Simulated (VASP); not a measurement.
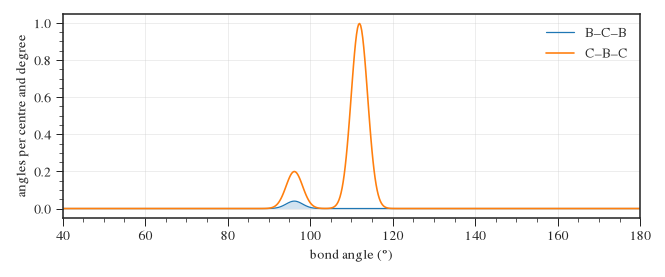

Bond-angle distributions computed from the structure of BC₅; each angle is a Gaussian of σ = 2.0°. Bonds counted: B–C up to 1.86 Å. Structure used: a cell listed in the Materials Project, as set up for an electronic-structure calculation.

### Where do the angles cluster?

B–C–B: 96° (0.2 per centre)
C–B–C: 96° (1 per centre); 112° (5 per centre)

### What coordination geometry do the angles point to, counting the bonds named above alone?

B has 4 C neighbours in a tetrahedral arrangement (distorted).

The structure has space group Imm2 (No. 44); other forms of this composition would give other results.

Cost: the PBE single point behind this (6 atoms in its input) took 6.3 min (wall time) on one MPI rank of Intel Xeon Platinum 8259CL (Skylake/Cascade Lake). The host was shared with other jobs.
